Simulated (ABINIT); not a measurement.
Band-structure run of AlN (part 1 of 4)

The run: band-structure run of AlN (P6₃mc, 4 atoms in the cell). Method and program: Kohn-Sham DFT of a periodic cell, PBEsol, JTH PAW PBE v2.0, no spin polarisation (ABINIT 10.8.3).

The structure derives from an entry of the Crystallography Open Database.

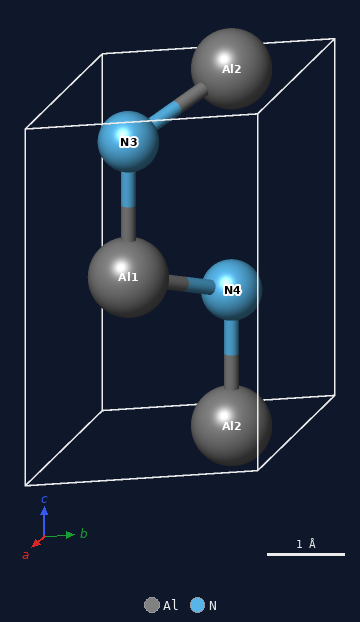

The input geometry (ball-and-stick view of the cell of the calculation, seen slightly off an axis; atoms are numbered from 1 in the order of the input). Near neighbours in the crystal (not all of them lie inside the picture): Al has 4 N at 1.89 Å; N has 4 Al at 1.89 Å.

**Key numbers**

```csv
quantity,value
outcome,converged
space group (tolerance 0.01 Å),P6₃mc (186)
electrons treated,16
free energy,−664.0257 eV
Fermi energy,8.728 eV
gap on the k-point mesh,4.12 eV
gap on the band path,4.12 eV
pressure,1.18 GPa
largest force (length of the vector),0.133 eV/Å
hardware,"1 thread of Arm Neoverse V1, 24 GiB of memory available, shared host"
wall time,67 s
peak memory,0.13 GiB
```

**Input file**
```
ndtset 2

pp_dirpath "./"
pseudos "Al.GGA_PBE-JTH.xml, N.GGA_PBE-JTH.xml"

acell 3.113 3.113 4.981 Angstrom
rprim
     1.0000000000     0.0000000000     0.0000000000
    -0.5000000000     0.8660254038     0.0000000000
     0.0000000000     0.0000000000     1.0000000000
ntypat 2
znucl 13 7
natom 4
typat 1 1 2 2
xcart
     1.5565000002     0.8986456939     2.4905000000
    -0.0000000002     1.7972913881     0.0000000000
     1.5565000002     0.8986456939     4.3832800000
    -0.0000000002     1.7972913881     1.8927800000 Angstrom

ecut 680.284656 eV
pawecutdg 47.0

ixc -116133

occopt 3
tsmear 0.05 eV

nstep 100

iomode 3
prtwf 0
prteig 0
prtebands 0
enunit 1
prtden1 1

kptopt1 1
ngkpt1 10 10 6
nshiftk1 1
shiftk1 0.0 0.0 0.0
nband1 12
tolvrs1 1.0e-9

iscf2 -2
getden2 1
nband2 16
nbdbuf2 2
tolwfr2 1.0e-12
kptopt2 -7
ndivsm2 5
prteig2 1
prtvol2 -3
kptbounds2
     0.0000000000     0.0000000000     0.0000000000
     0.5000000000     0.0000000000     0.0000000000
     0.3333333333     0.3333333333     0.0000000000
     0.0000000000     0.0000000000     0.0000000000
     0.0000000000     0.0000000000     0.5000000000
     0.5000000000     0.0000000000     0.5000000000
     0.3333333333     0.3333333333     0.5000000000
     0.0000000000     0.0000000000     0.5000000000
```

Launched with:
```bash
abinit run.abi > log 2>&1
```

**Output**
```
.Version 10.8.3 of ABINIT
 DATASET    1 : space group P6_3 m c (#186); Bravais hP (primitive hexag.)
================================================================================
 Values of the parameters that define the memory need for DATASET  1.
     intxc =       0    ionmov =       0      iscf =      17    lmnmax =       8
     lnmax =       4     mgfft =      45  mpssoang =       2    mqgrid =    3001
     natom =       4  nloc_mem =       2    nspden =       1   nspinor =       1
    nsppol =       1      nsym =      12    n1xccc =       1    ntypat =       2
    occopt =       3   xclevel =       2
       mpw =        1719          nfft =       40500          nkpt =          56
 PAW method is used; the additional fine FFT grid is defined by:
   mgfftf=        60    nfftf =     96000
================================================================================
================================================================================

 DATASET    2 : space group P6_3 m c (#186); Bravais hP (primitive hexag.)
================================================================================
 Values of the parameters that define the memory need for DATASET  2.
     intxc =       0    ionmov =       0      iscf =      -2    lmnmax =       8
     lnmax =       4     mgfft =      45  mpssoang =       2    mqgrid =    3001
     natom =       4  nloc_mem =       2    nspden =       1   nspinor =       1
    nsppol =       1      nsym =      12    n1xccc =       1    ntypat =       2
    occopt =       3   xclevel =       2
       mpw =        1713          nfft =       40500          nkpt =          56
 PAW method is used; the additional fine FFT grid is defined by:
   mgfftf=        60    nfftf =     96000
================================================================================
================================================================================

--------------------------------------------------------------------------------
------------- Echo of variables that govern the present computation ------------
--------------------------------------------------------------------------------
 -outvars: echo values of preprocessed input variables --------
            acell      5.8827174300E+00  5.8827174300E+00  9.4127258331E+00 Bohr
              amu      2.69815390E+01  1.40067400E+01
             ecut      2.50000000E+01 Hartree
           enunit           1
           getden1          0
           getden2          1
             iscf1         17
             iscf2         -2
              ixc     -116133
           jdtset        1    2
           kptopt1          1
           kptopt2         -7
         kptrlatt       10    0    0      0   10    0      0    0    6
          kptrlen1     5.64763550E+01
          kptrlen2     3.00000000E+01
            natom           4
            nband1         12
            nband2         16
           nbdbuf1          0
           nbdbuf2          2
           ndtset           2
           ndivsm1          0
           ndivsm2          5
            ngfft          30      30      45
          ngfftdg          40      40      60
             nkpt          56
            nstep         100
             nsym          12
           ntypat           2
           occopt           3
        pawecutdg      4.70000000E+01 Hartree
         pawxcdev           0
        prtebands           0
           prteig1          0
           prteig2          1
           prtvol1          0
           prtvol2         -3
            prtwf           0
            rprim      1.0000000000E+00  0.0000000000E+00  0.0000000000E+00
                      -5.0000000000E-01  8.6602540380E-01  0.0000000000E+00
                       0.0000000000E+00  0.0000000000E+00  1.0000000000E+00
           shiftk1     0.00000000E+00  0.00000000E+00  0.00000000E+00
           shiftk2     5.00000000E-01  5.00000000E-01  5.00000000E-01
          spgroup         186
           tolvrs1     1.00000000E-09
           tolvrs2     0.00000000E+00
           tolwfr1     0.00000000E+00
           tolwfr2     1.00000000E-12
           tsmear      1.83746611E-03 Hartree
            typat      1  1  2  2
           useylm           1
           xangst      1.5565000000E+00  8.9864569400E-01  2.4905000000E+00
                      -1.5261540645E-16  1.7972913880E+00  0.0000000000E+00
                       1.5565000000E+00  8.9864569400E-01  4.3832800000E+00
                      -1.5261540645E-16  1.7972913880E+00  1.8927800000E+00
            xcart      2.9413587150E+00  1.6981942459E+00  4.7063629166E+00
                      -2.8840132078E-16  3.3963884918E+00  0.0000000000E+00
                       2.9413587150E+00  1.6981942459E+00  8.2831987332E+00
                      -2.8840132078E-16  3.3963884918E+00  3.5768358166E+00
             xred      6.6666666666E-01  3.3333333333E-01  5.0000000000E-01
                       3.3333333333E-01  6.6666666666E-01  0.0000000000E+00
                       6.6666666666E-01  3.3333333333E-01  8.8000000000E-01
                       3.3333333333E-01  6.6666666666E-01  3.8000000000E-01
            znucl       13.00000    7.00000

================================================================================

 chkinp: Checking input parameters for consistency, jdtset=   1.

 chkinp: Checking input parameters for consistency, jdtset=   2.

================================================================================
== DATASET  1 ==================================================================

--- !DatasetInfo
iteration_state: {dtset: 1, }
dimensions: {natom: 4, nkpt: 56, mband: 12, nsppol: 1, nspinor: 1, nspden: 1, mpw: 1719, }
cutoff_energies: {ecut:  25.0, pawecutdg:  47.0, }
electrons: {nelect:   1.60000000E+01, charge:   0.00000000E+00, occopt:   3.00000000E+00, tsmear:   1.83746611E-03, }
meta: {optdriver: 0, ionmov: 0, optcell: 0, iscf: 17, paral_kgb: 0, }
...

 Real(R)+Recip(G) space primitive vectors, cartesian coordinates (Bohr,Bohr^-1):
 R(1)=  5.8827174  0.0000000  0.0000000  G(1)=  0.1699895  0.0981435  0.0000000
 R(2)= -2.9413587  5.0945827  0.0000000  G(2)=  0.0000000  0.1962869  0.0000000
 R(3)=  0.0000000  0.0000000  9.4127258  G(3)=  0.0000000  0.0000000  0.1062392
 Unit cell volume ucvol=  2.8209931E+02 bohr^3
 Angles (23,13,12)=  9.00000000E+01  9.00000000E+01  1.20000000E+02 degrees

 Coarse grid specifications (used for wave-functions):

 getcut: wavevector=  0.0000  0.0000  0.0000  ngfft=  30  30  45
         ecut(hartree)=     25.000   => boxcut(ratio)=   2.07684

 Fine grid specifications (used for densities):

 getcut: wavevector=  0.0000  0.0000  0.0000  ngfft=  40  40  60
         ecut(hartree)=     47.000   => boxcut(ratio)=   2.06548

--- Pseudopotential description ------------------------------------------------
- pspini: atom type   1  psp file is ./Al.GGA_PBE-JTH.xml
 Pseudopotential format is: paw10
 basis_size (lnmax)=  4 (lmn_size=  8), orbitals=   0   0   1   1
 Spheres core radius: rc_sph= 1.90363307
 Shapefunction is SIN type: shapef(r)=[sin(pi*r/rshp)/(pi*r/rshp)]**2
 Radius for shape functions =  1.60786206
 Compensation charge density is not taken into account in XC energy/potential

- pspini: atom type   2  psp file is ./N.GGA_PBE-JTH.xml
 Pseudopotential format is: paw10
 basis_size (lnmax)=  4 (lmn_size=  8), orbitals=   0   0   1   1
 Spheres core radius: rc_sph= 1.20497474
 Shapefunction is SIN type: shapef(r)=[sin(pi*r/rshp)/(pi*r/rshp)]**2
 Radius for shape functions =  1.00243812
 Compensation charge density is not taken into account in XC energy/potential

  -1.78826511E+01                                ecore*ucvol(ha*bohr**3)
--------------------------------------------------------------------------------

================================================================================

--- !BeginCycle
iteration_state: {dtset: 1, }
solver: {iscf: 17, nstep: 100, nline: 4, wfoptalg: 10, }
tolerances: {tolvrs: 1.00E-09, }
...

     iter   Etot(hartree)      deltaE(h)  residm     nres2
 ETOT  1  -24.534584522493    -2.453E+01 6.102E-02 5.972E+01
 ETOT  2  -24.420692518071     1.139E-01 3.693E-03 1.581E+01
 ETOT  3  -24.403022581969     1.767E-02 3.975E-03 1.417E+00
 ETOT  4  -24.402504625467     5.180E-04 3.871E-04 3.122E-02
 ETOT  5  -24.402487940295     1.669E-05 1.297E-04 2.177E-03
 ETOT  6  -24.402493107328    -5.167E-06 3.777E-05 2.305E-04
 ETOT  7  -24.402492997481     1.098E-07 8.861E-06 4.225E-06
 ETOT  8  -24.402492996343     1.138E-09 5.464E-06 4.859E-07
 ETOT  9  -24.402492995981     3.617E-10 2.736E-06 3.940E-08
 ETOT 10  -24.402492995941     4.072E-11 1.448E-06 2.697E-09
 ETOT 11  -24.402492995936     4.938E-12 2.706E-06 5.030E-10

 At SCF step   11       nres2   =  5.03E-10 < tolvrs=  1.00E-09 =>converged.

 Cartesian components of stress tensor (hartree/bohr^3)
  sigma(1 1)= -2.33232175E-05  sigma(3 2)=  0.00000000E+00
  sigma(2 2)= -2.33232175E-05  sigma(3 1)=  0.00000000E+00
  sigma(3 3)= -7.40982914E-05  sigma(2 1)=  0.00000000E+00

--- !ResultsGS
iteration_state: {dtset: 1, }
comment   : Summary of ground state results
lattice_vectors:
- [  5.8827174,   0.0000000,   0.0000000, ]
- [ -2.9413587,   5.0945827,   0.0000000, ]
- [  0.0000000,   0.0000000,   9.4127258, ]
lattice_lengths: [   5.88272,    5.88272,    9.41273, ]
lattice_angles: [ 90.000,  90.000, 120.000, ] # degrees, (23, 13, 12)
lattice_volume:   2.8209931E+02
convergence: {deltae:  4.938E-12, res2:  5.030E-10, residm:  2.706E-06, diffor: null, }
etotal    :  -2.44024930E+01
entropy   :   0.00000000E+00
fermie    :   3.20764142E-01
cartesian_stress_tensor: # hartree/bohr^3
- [ -2.33232175E-05,   0.00000000E+00,   0.00000000E+00, ]
- [  0.00000000E+00,  -2.33232175E-05,   0.00000000E+00, ]
- [  0.00000000E+00,   0.00000000E+00,  -7.40982914E-05, ]
pressure_GPa:   1.1841E+00
xred      :
- [  6.6667E-01,   3.3333E-01,   5.0000E-01, Al]
- [  3.3333E-01,   6.6667E-01,   0.0000E+00, Al]
- [  6.6667E-01,   3.3333E-01,   8.8000E-01,  N]
- [  3.3333E-01,   6.6667E-01,   3.8000E-01,  N]
cartesian_forces: # hartree/bohr
- [  9.15442652E-29,   5.28531062E-29,  -2.58303164E-03, ]
- [ -9.15442652E-29,  -5.28531062E-29,  -2.58303164E-03, ]
- [  3.66177061E-28,   2.11412425E-28,   2.58303164E-03, ]
- [ -3.66177061E-28,  -2.11412425E-28,   2.58303164E-03, ]
force_length_stats: {min:   2.58303164E-03, max:   2.58303164E-03, mean:   2.58303164E-03, }
...

 Integrated electronic density in atomic spheres:
 ------------------------------------------------
 Atom  Sphere_radius  Integrated_density
    1        1.90363          0.90384610
    2        1.90363          0.90384610
    3        1.20497          2.61577039
    4        1.20497          2.61577039

================================================================================

 ----iterations are completed or convergence reached----

 Mean square residual over all n,k,spin=   53.062E-10; max=  27.061E-07
 reduced coordinates (array xred) for    4 atoms
       0.666666666664      0.333333333328      0.500000000000
       0.333333333331      0.666666666661      0.000000000000
       0.666666666664      0.333333333328      0.880000000000
       0.333333333331      0.666666666661      0.380000000000
 rms dE/dt=  1.4039E-02; max dE/dt=  2.4647E-02; dE/dt below (all hartree)
    1      -0.000000000000      0.000000000000      0.024646612066
    2       0.000000000000      0.000000000000      0.024646612066
    3      -0.000000000000      0.000000000000     -0.023980125236
    4       0.000000000000      0.000000000000     -0.023980125236

 cartesian coordinates (angstrom) at end:
    1      1.55650000000000     0.89864569399510     2.49050000000000
    2     -0.00000000000000     1.79729138800490     0.00000000000000
    3      1.55650000000000     0.89864569399510     4.38328000000000
    4     -0.00000000000000     1.79729138800490     1.89278000000000

 cartesian forces (hartree/bohr) at end:
    1      0.00000000000000     0.00000000000000    -0.00258303164059
    2     -0.00000000000000    -0.00000000000000    -0.00258303164059
    3      0.00000000000000     0.00000000000000     0.00258303164059
    4     -0.00000000000000    -0.00000000000000     0.00258303164059
 frms,max,avg= 1.4913140E-03 2.5830316E-03   0.000E+00  0.000E+00 -3.540E-05 h/b

 cartesian forces (eV/Angstrom) at end:
    1      0.00000000000000     0.00000000000000    -0.13282482740618
    2     -0.00000000000000    -0.00000000000000    -0.13282482740618
    3      0.00000000000000     0.00000000000000     0.13282482740618
    4     -0.00000000000000    -0.00000000000000     0.13282482740618
 frms,max,avg= 7.6686450E-02 1.3282483E-01   0.000E+00  0.000E+00 -1.821E-03 e/A
 length scales=  5.882717429951  5.882717429951  9.412725833147 bohr
              =  3.113000000000  3.113000000000  4.981000000000 angstroms
 Fermi (or HOMO) energy (eV) =   8.72844   Average Vxc (eV)= -10.83981
 Eigenvalues (   eV  ) for nkpt=  56  k points:
 kpt#   1, nband= 12, wtk=  0.00167, kpt=  0.0000  0.0000  0.0000 (reduced coord)
  -8.01783   -5.82758    1.08353    6.30396    6.30396    6.96507    6.96507    7.14483
  11.26059   13.68454   17.63613   18.17202
 prteigrs : prtvol=0 or 1, do not print more k-points.
```
